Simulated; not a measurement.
# Band-structure calculation of SiO2 (part 1 of 2)

SiO2 (I4/mmm, 12 atoms in the cell), computed with DFT, PBE0, plane waves, PAW, no spin polarisation.

The structure derives from a Materials Project entry. The geometry comes from this level: r2SCAN.

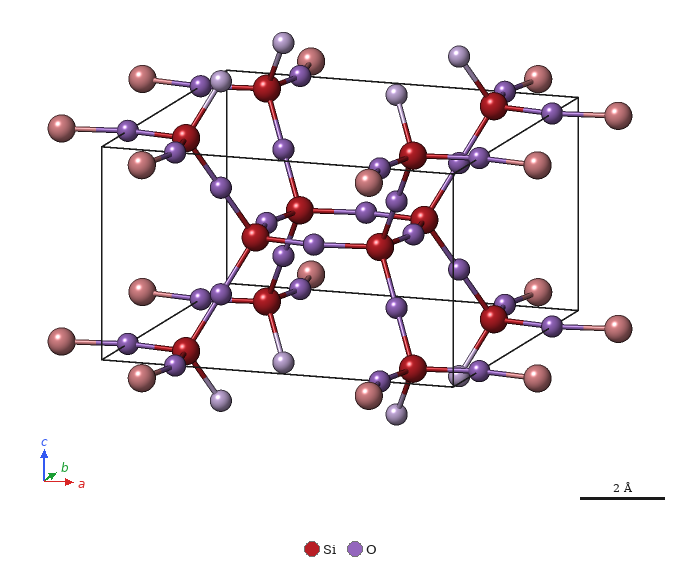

Figure 1. The structure (ball-and-stick view of the cell 2 times as large as that of the calculation, set on its symmetry axes, seen slightly off an axis; neighbours outside the cell are drawn fainter). An atom can appear more than once, as a periodic image. Near neighbours in the periodic cell (some may lie outside the picture): Si has 4 O at 1.60 to 1.61 Å; O has 2 Si at 1.60 to 1.61 Å.

## Input
```yaml
crystal:
  lattice:
    - [-4.4694822814, 4.4694822814, 2.6154272578]
    - [4.4694822814, -4.4694822814, 2.6154272578]
    - [4.4694822814, 4.4694822814, -2.6154272578]
  atoms:
    - { symbol: Si, position: [0.176956425, 0.176956425, 0.3539128499] }
    - { symbol: Si, position: [0.823043575, 0.176956425, 0.0] }
    - { symbol: Si, position: [0.176956425, 0.823043575, 0.0] }
    - { symbol: Si, position: [0.823043575, 0.823043575, 0.6460871501] }
    - { symbol: O, position: [0.5, 0.5, 0.5] }
    - { symbol: O, position: [0.0, 0.5, 0.0] }
    - { symbol: O, position: [0.5, 0.0, 0.0] }
    - { symbol: O, position: [0.0, 0.0, 0.5] }
    - { symbol: O, position: [0.0, 0.2088304677, 0.2088304677] }
    - { symbol: O, position: [0.7911695323, 0.0, 0.7911695323] }
    - { symbol: O, position: [0.2088304677, 0.0, 0.2088304677] }
    - { symbol: O, position: [0.0, 0.7911695323, 0.7911695323] }
kpoints:
  mp_grid: { grid: [4, 4, 4] }
  band_path:
    path:
      - [0.0, 0.0, 0.0]
      - [0.0, 0.0, 0.5]
      - [-0.5, 0.5, 0.5]
      - [0.3356073119, 0.3356073119, -0.3356073119]
      - [-0.3356073119, 0.6643926881, 0.3356073119]
      - [0.25, 0.25, 0.25]
      - [0.0, 0.5, 0.0]
      - [0.489583, -0.489583, 0.489583]
    npoints: 1
hamiltonian:
  xc: pbe0
scf:
  occupations: { method: fixed }
  n_extra_bands: 7
output:
  forces: true
  stress: true
  eigenvalues: true
  write_density: true
  write_potential: true
  elf: true
  volumetric_format: npy
```

Hardware: 1 × NVIDIA H100 80GB HBM3, 2 threads of AMD EPYC (Zen 3), 144 GiB of memory available, shared host.

## What the program printed
```
Warning: output.stress: scf.convergence.dr2_threshold = 1e-7 eV (the SCF's general default) is looser than the 1.2e-9 eV advised for a printed stress (1e-10 eV for each atom of the cell: 12). What an SCF threshold leaves in a stress goes as its square root, and in the free energy as the threshold itself, and one threshold admits the most on a small cell: of the crystals measured, under no hybrid functional and no lock of the moments, on runs that ended without the residual-converged pass, on stresses that held no estimate of that error, the worst erred by over 100 MPa in a component at 1e-7 eV an atom and by under 5 at 1e-10. Set scf.convergence.dr2_threshold to 1.2e-9 eV or tighter. The threshold is an SCF's pass mark: one that does not reach it within its budget of iterations ends unconverged, or closes short of it on a stop that the run arms, and scf.convergence.dr2_threshold's page says what that costs each kind of run
Warning: output.stress: scf.exx.energy_threshold = 1e-6 eV is looser than the 1.2e-7 eV advised for a stress under a hybrid functional (1e-8 eV for each atom of the cell: 12). Every SCF of the exchange loop can meet its threshold on dr2 while the loop round them stops early: no threshold on dr2 bounds what that leaves in the stress. Set scf.exx.energy_threshold to 1.2e-7 eV or tighter. The threshold is the loop's pass mark: a loop that does not reach it within its budget of cycles ends unconverged, and scf.exx.energy_threshold's page has the law
scf.n_extra_bands = 7 over 32 filled bands (N_el = 64.0): the run solves 39 bands
Engine: dft, x86_64-unknown-linux-gnu
Pseudopotentials: kind: paw
Pseudopotential: Si, paw, valence charge 4, recommended cutoff 420 eV (normal), Si.paw
Pseudopotential: O, paw, valence charge 6, recommended cutoff 420 eV (normal), O.paw
Functional definition: PBE0
  parameter a = 0.25
  parameter kappa = 0.804
  parameter beta = 0.06672455060314922
  exchange = (1 - a)*pbe_x(kappa = kappa, mu = beta*pi^2/3) + a*exact_x
  correlation = pbe_c(beta = beta)
davidson cushion auto → on  (no smearing: the cushion is to keep the highest requested band from converging to the state above it; pin scf.eigensolver.cushion to override)
Crystal: 12 atoms, lattice volume = 208.986 Å³
Basis set: ecut = 420 eV, 4061 PW (Γ), exchange–correlation on 96×96×96 points (8 copies of the dense FFT grid, shifted against one another)
Bands: 39, of which v1, the nominal top of the filled ones, is band 32 counted from 1 (31 counted from 0)
Symmetry: 16 space group operations
Space group: I4/mmm (ITA 139), of the structure as read, at distance tolerance 5.9e-5 Å
k-points: 13 of 64
Non-local potential: Si, projectors of the file, l = 0: 2, l = 1: 2, l = 2: 2
Non-local potential: O, projectors of the file, l = 0: 2, l = 1: 2, l = 2: 1
PAW form: soft (Blöchl's): semilocal exchange-correlation on the pseudo side does not see the compensation charge
PAW frozen core: Si, regenerated for the run's functional, and the local potential with it (the file was generated under x = pbe(κ = 0.804, μ = 0.2195149727645171), c = pbe(β = 0.06672455060314922))
PAW frozen core: O, regenerated for the run's functional, and the local potential with it (the file was generated under x = pbe(κ = 0.804, μ = 0.2195149727645171), c = pbe(β = 0.06672455060314922))
PAW one-centre angular grid: Si, 110 points (default); XC on 64 Gauss nodes
PAW one-centre angular grid: O, 110 points (default); XC on 64 Gauss nodes
Initial density: superposition of atomic densities (neutral atoms: chi_scale 0, normalization atom), corrected by the library's trained network
Initial wavefunctions: pseudopotential atomic-orbital guess
Functional: x = pbe(κ = 0.804, μ = 0.2195149727645171), c = pbe(β = 0.06672455060314922), warm-up for x = 0.75 pbe(κ = 0.804, μ = 0.2195149727645171) + 0.25 exact, c = pbe(β = 0.06672455060314922)
SCF iter   1: F=—  HF=-7096.206497 eV  |F-HF|=—  |Δ(HF+E_count)|=         —  Δρ=1.39e-3  dr2=2.68e-3  ethr=1.77e-3  ⟨swp⟩=2.0  Hψ=3985  notcnv=0
preconditioner: auto → none  [insulator: Δε(μ)=5.417 eV  Ē_g=15.705 eV  n_scr=44 (ndim 8)  ℏωp=20.5 eV  f_vac=0.343]
iter 2 solved again at ethr=4.10e-7 eV; its pass at ethr=4.18e-6 eV (dr2=2.63e-4 eV) is discarded
SCF iter   2: F=-7096.208196 eV  HF=-7096.207862 eV  |F-HF|=3.34e-4  |Δ(HF+E_count)|=   1.37e-3  Δρ=5.65e-4  dr2=2.66e-4  ethr=4.10e-7  ⟨swp⟩=2.4  Hψ=2819  notcnv=0  defer=1
SCF 1 stopped early in 2 iterations: F = -7096.208196 eV  dr2 = 2.66e-4
  greatest PAW one-centre occupation: 0.861 electrons in one spin orbital (limit 2), on the O atom at site 11 (counted from 0), in its partial waves of l = 0
Initial density: handed on by an earlier stage of this run
Initial wavefunctions: those handed on with the density
Functional: x = 0.75 pbe(κ = 0.804, μ = 0.2195149727645171) + 0.25 exact, c = pbe(β = 0.06672455060314922)
Exchange kernel: α = 0.2500, full range, Wigner–Seitz truncation, v(0) = 19312.9916 eV·Å³, q-mesh 4×4×4, nearest image of the exchange supercell L = 20.92 Å, pair-density grid 32×32×32, without the augmentation charges, whose exchange is taken in its separable form by FFT convolution over the k-point mesh (sized by the pseudopotential files, 32×48×45 at the most), smooth part of the exact exchange by density-matrix convolution in up to 4.75 GiB of GPU memory as planned if the GPU has room (build and FFT work areas not counted)
Frozen-core exchange: fock
SCF iter   1: F=—  HF=-7099.074400 eV  |F-HF|=—  |Δ(HF+E_count)|=         —  Δρ=5.47e-3  dr2=5.25e-2  ethr=4.15e-6  ⟨swp⟩=8.9  Hψ=2752  notcnv=0
preconditioner: auto → none  [insulator: Δε(μ)=7.957 eV  Ē_g=18.906 eV  n_scr=44 (ndim 8)  ℏωp=20.5 eV  f_vac=0.342]
SCF iter   2: F=—  HF=-7099.056972 eV  |F-HF|=—  |Δ(HF+E_count)|=   1.74e-2  Δρ=3.08e-3  dr2=8.78e-3  ethr=4.15e-6  ⟨swp⟩=4.2  Hψ=2007  notcnv=0
SCF iter   3: F=—  HF=-7099.080309 eV  |F-HF|=—  |Δ(HF+E_count)|=   2.33e-2  Δρ=1.38e-3  dr2=3.87e-3  ethr=4.15e-6  ⟨swp⟩=4.5  Hψ=1652  notcnv=0
SCF iter   4: F=—  HF=-7099.078974 eV  |F-HF|=—  |Δ(HF+E_count)|=   1.34e-3  Δρ=1.41e-4  dr2=8.61e-5  ethr=4.15e-6  ⟨swp⟩=3.0  Hψ=1425  notcnv=0
SCF iter   5: F=—  HF=-7099.079481 eV  |F-HF|=—  |Δ(HF+E_count)|=   5.07e-4  Δρ=1.96e-4  dr2=6.94e-5  ethr=4.56e-8  ⟨swp⟩=5.8  Hψ=1967  notcnv=0
SCF iter   6: F=-7099.079458 eV  HF=-7099.079459 eV  |F-HF|=1.10e-6  |Δ(HF+E_count)|=   2.21e-5  Δρ=3.65e-5  dr2=3.31e-6  ethr=4.56e-8  ⟨swp⟩=4.0  Hψ=1697  notcnv=0
SCF 2 stopped early in 6 iterations: F = -7099.079458 eV  dr2 = 3.31e-6
  Residual-converged pass: ⟨swp⟩=4.0  Hψ=1678  notcnv=0  max |occ|·‖R‖ = 6.4e-6 eV (tolerance 6.7e-6 eV)  dr2=3.40e-6  dr2_onsite=1.48e-7  max |Δocc| = 0.0e0
  greatest PAW one-centre occupation: 0.864 electrons in one spin orbital (limit 2), on the O atom at site 11 (counted from 0), in its partial waves of l = 0
hybrid outer 1: dexx = +2.885e-2 eV, tail = 4.52e-5 eV
Exchange kernel: α = 0.2500, full range, Wigner–Seitz truncation, v(0) = 19312.9916 eV·Å³, q-mesh 4×4×4, nearest image of the exchange supercell L = 20.92 Å, pair-density grid 32×32×32, without the augmentation charges, whose exchange is taken in its separable form by FFT convolution over the k-point mesh (sized by the pseudopotential files, 32×48×45 at the most), smooth part of the exact exchange by density-matrix convolution in up to 4.75 GiB of GPU memory as planned if the GPU has room (build and FFT work areas not counted)
Frozen-core exchange: fock
SCF iter   1: F=—  HF=-7099.079675 eV  |F-HF|=—  |Δ(HF+E_count)|=         —  Δρ=4.00e-5  dr2=1.15e-6  ethr=3.53e-7  ⟨swp⟩=4.8  Hψ=1235  notcnv=0
preconditioner: auto → none  [insulator: Δε(μ)=7.908 eV  Ē_g=18.859 eV  n_scr=44 (ndim 8)  ℏωp=20.5 eV  f_vac=0.347]
SCF iter   2: F=—  HF=-7099.079677 eV  |F-HF|=—  |Δ(HF+E_count)|=   1.14e-6  Δρ=1.94e-5  dr2=5.03e-7  ethr=1.40e-9  ⟨swp⟩=5.3  Hψ=2068  notcnv=0  defer=2
SCF iter   3: F=—  HF=-7099.079677 eV  |F-HF|=—  |Δ(HF+E_count)|=   5.24e-7  Δρ=1.15e-5  dr2=1.96e-7  ethr=6.78e-10  ⟨swp⟩=6.3  Hψ=1405  notcnv=0  defer=18
SCF iter   4: F=-7099.079677 eV  HF=-7099.079677 eV  |F-HF|=1.19e-9  |Δ(HF+E_count)|=   5.88e-8  Δρ=1.74e-6  dr2=3.49e-9  ethr=2.96e-10  ⟨swp⟩=3.2  Hψ=1414  notcnv=0  defer=1
SCF 3 converged in 4 iterations: F = -7099.079677 eV  dr2 = 3.49e-9
  Residual-converged pass: ⟨swp⟩=4.0  Hψ=1502  notcnv=0  max |occ|·‖R‖ = 1.1e-6 eV (tolerance 1.1e-6 eV)  dr2=3.05e-9  dr2_onsite=6.92e-10  max |Δocc| = 0.0e0
```

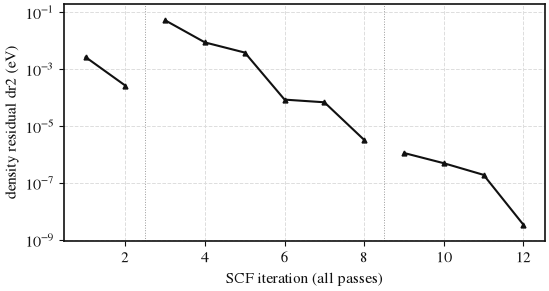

Figure 2. Convergence of the self-consistent field: density residual dr2 against the SCF iteration. The run starts with a semilocal functional; after that each stretch between dotted lines is one SCF of the hybrid functional between two exact rebuilds of the exchange operator by the outer loop. Early passes are stopped at a loose threshold. The passes take 2, 6 and 4 iterations.

```
hybrid outer 2: dexx = +7.383e-7 eV, tail = 1.93e-8 eV, Δε = 1.29e-3 eV (about 3.20e-5 eV left of the loop's levels), ΔF = 2.85e-3 eV/Å (tail 3.46e-4)
the search or the solves at the SCF's close seem to have found levels that the self-consistency loop had missed (the run counts 1). By its estimate they hold under 1e-12 electrons; where the run keeps them, the occupations were computed again with them
NSCF: frozen V_eff on 8 k-points
WARN: The input density's exchange-correlation potential varies sharply where the density is thin. Do not read a vacuum level from v_tot or v_xc, or from such a field of the output density. On a cell that repeats whose density bears no net charge and no dipole along the vacuum's axis use v_es (v_loc + v_h of the components); under efield.dipole_correction with no amplitude use v_es + v_field, which holds any external_charges[].barrier, or the levels of the report's work_function block, which leave it out; under a non-zero efield.amplitude the vacuum is tilted and has no level; on a cell that repeats and bears such a dipole with no correction it is tilted too, and efield.dipole_correction with no amplitude gives each side of its ramp a level where efield: is served; in a cell that repeats whose density bears a net charge (total_charge, or a fill off its count) it is curved and has none; of a slab under crystal.periodic whose density bears no net charge use v_es, which has a level on each side, short of where the two are joined; of another it falls or rises all the way out and has none; of a slab beside external_charges read slab_vacuum_level instead, which it has where they leave it neutral. The grid or the basis barely resolves most such structure, and the values can differ between equally converged runs; as a rule a tighter scf.convergence.dr2_threshold does not remove it. Where the density itself ripples (under the LDA too) a higher basis.ecutwfc lessens it. The files hold the spikes' plane waves up to the density's cutoff. Files: v_tot and the like, and their columns of v_z.tsv (output.write_potential); v_xc and the like, and their columns of v_comp_z.tsv (output.write_potential_components); where files of the output density stand in their place, no point of their own thin density is over the threshold below, and this is of outcome.potential() and, of a run that writes arrays (npy), the arrays of these names. Measured: with its Gaussian average of σ = 0.25 Å subtracted twice, the exchange-correlation potential is over 0.1 eV at 1059 of the grid points where the equally averaged density (valence and model cores) is under 1e-3 e/Å³, and 1.74 eV at the most among them, at an averaged density of 6.6e-4 e/Å³. See output.write_potential in the manual, Limitations
hybrid SCF converged: 2 outer / 10 inner (+2 warm-up), last move |dexx| = 7.38e-7 eV, tail = 1.93e-8 eV
Stability not checked: this state was not tested for a lower state beside it, because the functional holds exact exchange (a hybrid, or Hartree-Fock), whose exchange loop this test does not read (fock_operator; see scf.lower_state_search)
Free energy (F): -7099.079677 eV
Frozen-core exchange: fock
Harris-Foulkes:  -7099.079677 eV  (|F-HF|=1.19e-9)
Internal energy: -7099.079677 eV  (E = F + TS)
E sigma→0 (E₀):  -7099.079677 eV
Fermi energy:    -1.737179 eV
--- Per-component energies (eV) ---
  E_band       = -594.426339
  E_kinetic    = 1621.360677
  E_local      = -5497.314471  (includes V_loc(G=0)·N_el)
  E_nonlocal   = 470.766963
  E_hartree    = 2108.279037
  E_xc         = -631.053753
  E_vxc        = -732.843813  (∫ρ·V_xc dr)
  E_exx        = -211.380585  (= α·E_x^exact, valence–valence)
  E_paw        = -3304.422051  (= ΣΔE_a)
  E_vpaw       = -250.211113  (= ΣTr[D̂ρ^β])
  E_aug_tail   = 0.020811  (compensation charges beyond the density's cutoff)
  E_ewald      = -1654.907338
  E_core_change = -0.428958  (= ΣΔE_core)
  E_smearing   = -0.000000  (= −TS)
  E_closure    = -0.000011  (closes the sum)
  Σ components = -7099.079677   (vs F -7099.079677, Δ=9.09e-13)
--- Forces (eV/Å), atoms counted from 1 ---
  atom   1  Si     0.00414026     0.00414026     0.00000000
  atom   2  Si     0.00414026    -0.00414026    -0.00000000
  atom   3  Si    -0.00414026     0.00414026     0.00000000
  atom   4  Si    -0.00414026    -0.00414026     0.00000000
  atom   5  O      0.00000000     0.00000000    -0.00000000
  atom   6  O      0.00000000    -0.00000000     0.00000000
  atom   7  O      0.00000000    -0.00000000     0.00000000
  atom   8  O      0.00000000     0.00000000    -0.00000000
  atom   9  O     -0.01971376     0.00000000    -0.00000000
  atom  10  O      0.00000000     0.01971376    -0.00000000
  atom  11  O      0.00000000    -0.01971376    -0.00000000
  atom  12  O      0.01971376     0.00000000     0.00000000
  max |Σ_I F_I| component: 1.02e-19 eV/Å
--- Stress (GPa, compression-positive) ---
       -0.269079       0.000000       0.000000
        0.000000      -0.269079       0.000000
        0.000000       0.000000      -0.252377
  P = ⅓ Tr σ = -0.2635 GPa (-2.635 kbar)
--- Band table (eV; the first three rows and the last of 13) ---
```

Timing: the PBE0 single point behind this (12 atoms in its input) took 53 s (wall time) on one NVIDIA H100 GPU, with 2 threads of AMD EPYC 7R13 (Zen 3). The machine was shared, and the program was a development build.
